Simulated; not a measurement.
## Electronic structure of HfSn15S32 (cell with a defect) in real space

Input

```
crystal:
  lattice:
    - [-9.2578122841, -3.2070002486, -6.8276762003]
    - [-1.8515624568, 9.6210007457, 6.8276762003]
    - [9.2578122841, 3.2070002486, -6.8276762003]
  atoms:
    - { symbol: Hf, position: [0.75, 0.125, 0.375] }
    - { symbol: Sn, position: [0.5, 0.5, 0.0] }
    - { symbol: Sn, position: [0.75, 0.875, 0.125] }
    - { symbol: Sn, position: [0.5, 0.0, 0.5] }
    - { symbol: Sn, position: [0.0, 0.0, 0.0] }
    - { symbol: Sn, position: [0.75, 0.375, 0.625] }
    - { symbol: Sn, position: [0.25, 0.375, 0.125] }
    - { symbol: Sn, position: [0.5, 0.75, 0.25] }
    - { symbol: Sn, position: [0.5, 0.25, 0.75] }
    - { symbol: Sn, position: [0.0, 0.25, 0.25] }
    - { symbol: Sn, position: [0.75, 0.625, 0.875] }
    - { symbol: Sn, position: [0.25, 0.625, 0.375] }
    - { symbol: Sn, position: [0.25, 0.125, 0.875] }
    - { symbol: Sn, position: [0.0, 0.5, 0.5] }
    - { symbol: Sn, position: [0.25, 0.875, 0.625] }
    - { symbol: Sn, position: [0.0, 0.75, 0.75] }
    - { symbol: S, position: [0.7251083399, 0.3333333333, 0.3917750065] }
    - { symbol: S, position: [0.4751083399, 0.7083333333, 0.0167750065] }
    - { symbol: S, position: [0.7251083399, 0.0833333333, 0.1417750065] }
    - { symbol: S, position: [0.4751083399, 0.2083333333, 0.5167750066] }
    - { symbol: S, position: [0.9751083399, 0.2083333333, 0.0167750066] }
    - { symbol: S, position: [0.7251083399, 0.5833333333, 0.6417750066] }
    - { symbol: S, position: [0.2251083399, 0.5833333333, 0.1417750065] }
    - { symbol: S, position: [0.4751083399, 0.9583333333, 0.2667750065] }
    - { symbol: S, position: [0.4751083399, 0.4583333333, 0.7667750066] }
    - { symbol: S, position: [0.9751083399, 0.4583333333, 0.2667750065] }
    - { symbol: S, position: [0.7251083399, 0.8333333333, 0.8917750066] }
    - { symbol: S, position: [0.2251083399, 0.8333333333, 0.3917750065] }
    - { symbol: S, position: [0.2251083399, 0.3333333333, 0.8917750066] }
    - { symbol: S, position: [0.9751083399, 0.7083333333, 0.5167750066] }
    - { symbol: S, position: [0.2251083399, 0.0833333333, 0.6417750066] }
    - { symbol: S, position: [0.9751083399, 0.9583333333, 0.7667750066] }
    - { symbol: S, position: [0.2748916601, 0.1666666667, 0.1082249934] }
    - { symbol: S, position: [0.0248916601, 0.5416666667, 0.7332249934] }
    - { symbol: S, position: [0.2748916601, 0.9166666667, 0.8582249934] }
    - { symbol: S, position: [0.0248916601, 0.0416666667, 0.2332249934] }
    - { symbol: S, position: [0.5248916601, 0.0416666667, 0.7332249934] }
    - { symbol: S, position: [0.2748916601, 0.4166666667, 0.3582249934] }
    - { symbol: S, position: [0.7748916601, 0.4166666667, 0.8582249934] }
    - { symbol: S, position: [0.0248916601, 0.7916666667, 0.9832249934] }
    - { symbol: S, position: [0.0248916601, 0.2916666667, 0.4832249934] }
    - { symbol: S, position: [0.5248916601, 0.2916666667, 0.9832249934] }
    - { symbol: S, position: [0.2748916601, 0.6666666667, 0.6082249934] }
    - { symbol: S, position: [0.7748916601, 0.6666666667, 0.1082249934] }
    - { symbol: S, position: [0.7748916601, 0.1666666667, 0.6082249934] }
    - { symbol: S, position: [0.5248916601, 0.5416666667, 0.2332249934] }
    - { symbol: S, position: [0.7748916601, 0.9166666667, 0.3582249934] }
    - { symbol: S, position: [0.5248916601, 0.7916666667, 0.4832249934] }
  host:
    lattice:
      - [3.7031249136, 0.0, 0.0]
      - [-1.8515624568, 3.2070002486, 0.0]
      - [0.0, 0.0, 6.8276762003]
    atoms:
      - { symbol: Sn, position: [0.0, 0.0, 0.0] }
      - { symbol: S, position: [0.3333333333, 0.6666666667, 0.2164499869] }
      - { symbol: S, position: [0.6666666667, 0.3333333333, 0.7835500131] }
basis:
  ecutwfc: 420
  xc_grid: 2
kpoints:
  mp_grid: { grid: [2, 2, 2], shift: [0.5, 0.5, 0.5] }
hamiltonian:
  xc: pbe
scf:
  occupations: { method: gaussian, width: 0.01 }
output:
  forces: true
  stress: false
  eigenvalues: true
  charged_corrections:
    defect_position: [0.75, 0.125, 0.375]
    epsilon: [[16.6789, 0.0, 0.0], [0.0, 16.6789, 0.0], [0.0, 0.0, 3.6595]]
  write_density: true
  write_potential: true
  elf: true
  volumetric_format: npy
relax:
  adjacent_minimum: "off"
  f_tol: 0.025
  max_steps: 45
```

Command:

```sh
dft run input.yaml --threads 4 --pin off --max-ram 10240MiB --backend cpu --events-out ev --progress --plain --runs-dir out
```

Method: DFT PBE, scalar-relativistic, plane waves, PAW.

Core electrons are frozen (PAW), and the valence fields are smoothed inside the atomic spheres.

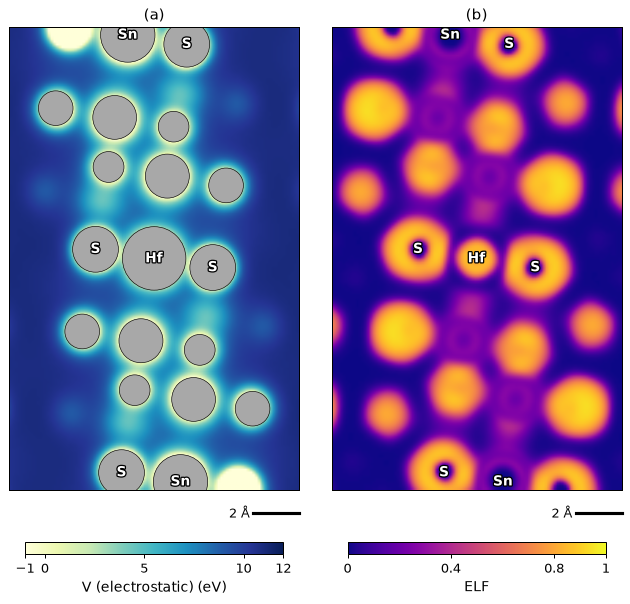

Figure 1. (a) electrostatic potential energy of an electron; (b) electron localisation function on the (101) plane of the calculation cell. Grey discs cover the atomic cores in the potential map.

Q: Interpret the plot.

A: Atoms in the plane: Hf, Sn and S. Atoms just off the plane (Sn, 0.7 Å away and S, 0.7 Å away) can leave unmarked features too. Hf–S (2.58 Å): the ELF peaks at about 0.90 in the valence shell of S, 0.9 Å from its nucleus, and is about 0.45 at the midpoint. Sn–S (2.60 Å): the ELF peaks at about 0.85 in the valence shell of S, 0.8 Å from its nucleus, and is about 0.55 at the midpoint. The ELF also peaks beside S, away from the bonds: lone-pair regions. The features right at Hf lie inside the PAW spheres, where the map follows smoothed inner orbitals and isn't to be read closely. Outside the cores the potential energy rises away from the atoms and is highest about 2.3 Å from the nearest atoms; its zero is arbitrary.

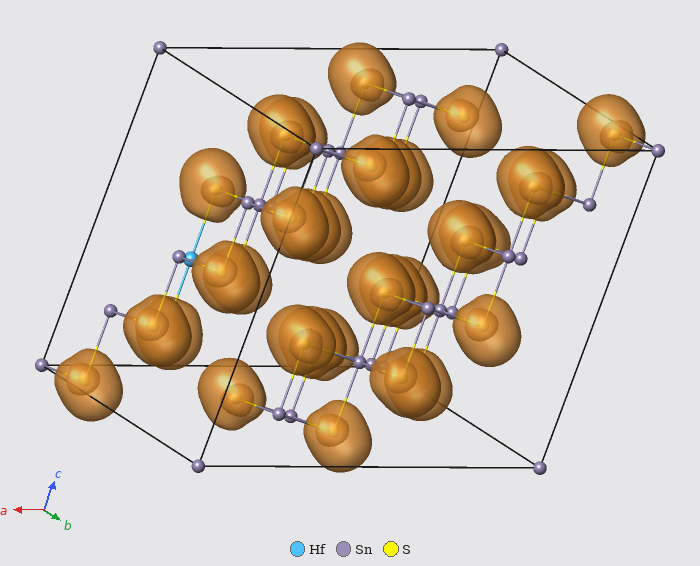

Figure 2. Isosurface of the electron localisation function at 0.75 (orange), seen at an oblique angle. Core shells and regions of very low density are left out. Sticks mark near contacts.

Q: What do the ELF domains correspond to?

A: At this value the surface marks out 32 regions wrapped around S (the valence shell of each), counted in one cell of 48 atoms. Regions shared between cells count once.


 Sn–S (2.59 Å): the ELF peaks at about 0.85 in the valence shell of S, 0.8 Å from its nucleus, and is about 0.55 at the midpoint.

Q: Metal or insulator at this level of theory?

A: It is gapped, with a Kohn–Sham gap of 1.3 eV at the computed k-points (the band edges may lie off the mesh, which would make the gap smaller).

Timing: the PBE relaxation behind this (48 atoms in its input) needed 2 min on 4 threads of Arm Neoverse V2, with a peak memory of 6.2 GiB. The machine was shared with other jobs. The program was a development build.
